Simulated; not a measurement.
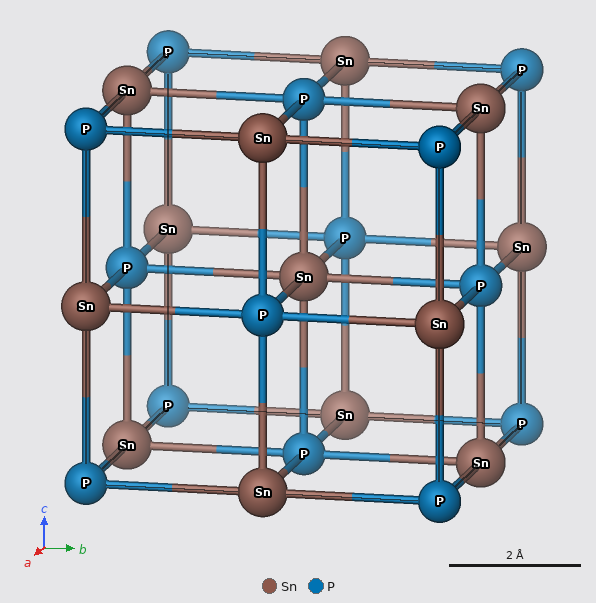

View slightly off an axis, drawn as a ball-and-stick model. Lines trace the edges of the conventional unit cell.

Bonding distances used: P–Sn up to 3.20 Å (cut-off distances).

**Work out the formula from the picture.**

SnP. The cell holds 4 Sn, 4 P, counting shared atoms by their share.

**Which of the Bravais lattices applies?**

Face-centred cubic.

**Space group?**

Fm-3m (No. 225), with Sn on 4b and P on 4a.

**Which textbook structure type do you recognise?**

Rock salt (NaCl type).

**What does the coordination shell of Sn look like?**

Each Sn has six P in an octahedral arrangement at about 2.8 Å.

**Is the bonded network molecular, chain-like, layered or three-dimensional?**

The bonds build a three-dimensional framework.

The model was built from a structure listed in the Materials Project, with elements exchanged, so it need not be a known form of the compound. The geometry comes from a coarse first relaxation with DFT r2SCAN, scalar-relativistic, plane waves, PAW.

Cost: the r2SCAN cell relaxation behind this (2 atoms in its input) needed 11 s (wall time) on one thread (processor not recorded). The program was a development build.
